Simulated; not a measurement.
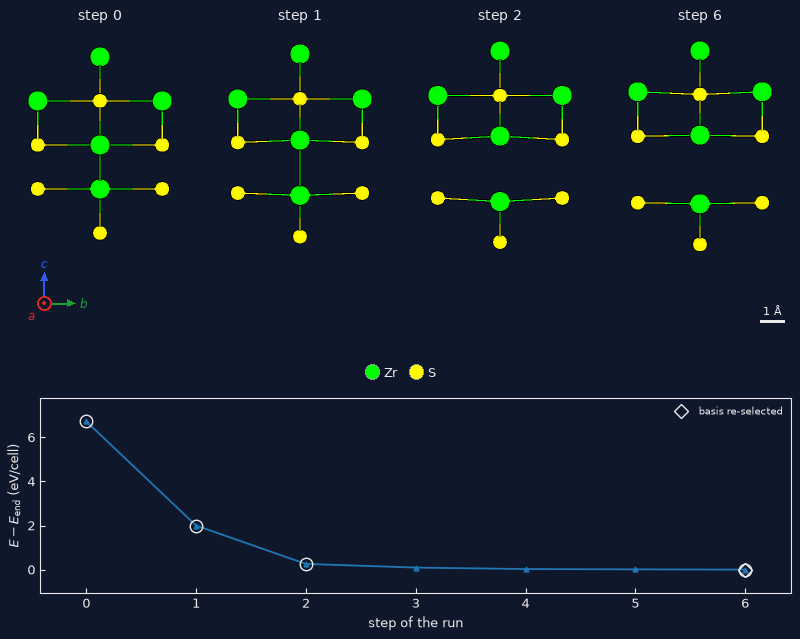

Frames of a relaxation of an interface cell of composition ZrS, marked on the history of the run. Style: ball-and-stick. Shown: the atoms within 4.2 Å of the atom that moves most (axes of the cell of the calculation), along the a axis.

Case: antiphase boundary on (1 1 0), species swapped.

Method: DFT PBE, scalar-relativistic, plane waves, PAW. Settings: plane-wave cutoff 420 eV; k-point mesh 10 × 8 × 3; occupations gaussian; smearing width 0.1 eV; no spin polarisation; cell relaxed at fixed a, b, alpha, beta, gamma; force threshold 0.02 eV/Å; at most 45 steps.

Describe the path.

The largest moves relative to the cell, 0.41 Å, are those of Zr atoms. By element the largest moves are Zr 0.41 Å, S 0.36 Å. Cell: a unchanged at 3.697 Å, b unchanged at 5.229 Å, c 14.788 → 16.496 Å (+11.5 %). Volume +11.5 %. Among the contacts that change: Zr–Zr 2.614 → 3.424 Å, S–S 2.614 → 3.348 Å, S–Zr 2.614 → 2.515 Å, S–Zr 2.614 → 2.629 Å. Bonds break: Zr–Zr (2.61 → 3.42 Å). Bond angles that change, for instance: Zr–S–Zr 180.0° → 174.8°, S–Zr–S 90.0° → 94.6°, Zr–S–Zr 90.0° → 94.6°. After 5 accepted moves (6 points after the start) the energy has fallen by 6.717 eV per cell of the calculation. Largest force component: 5 eV/Å at the start, 0.014 eV/Å at the end. The pressure goes from 6.92 to −1.63 GPa. At 1 point the geometry stayed and the basis and grid were re-selected for the new cell (energy shift of 12.1 meV per cell of the calculation at most each time). The run took 6.3 min on 2 threads of Arm Neoverse V2 (shared host), peak memory 1.4 GiB. From step 0 to 1: Zr atoms move most (0.20 Å), volume +3.7 %, energy −4.720 eV per cell of the calculation. From step 1 to 2: Zr atoms move most (0.16 Å), volume +4.7 %, energy −1.737 eV per cell of the calculation. From step 2 to 6: S atoms move most (0.14 Å), volume +2.8 %, energy −0.260 eV per cell of the calculation.

```tsv
step	E − E(0), meV/atom	largest force component, eV/Å	pressure, GPa	volume, Å³/atom	note
0	0.00	4.9928	6.92	17.867	
1	-294.99	2.1517	3.39	18.522	
2	-403.53	0.5812	-0.74	19.394	
3	-413.98	0.3630	-1.44	19.665	
4	-418.18	0.2076	-1.55	19.954	
5	-419.03	0.0136	-1.67	19.929	
6	-419.78	0.0137	-1.63	19.929	same geometry, new basis
```
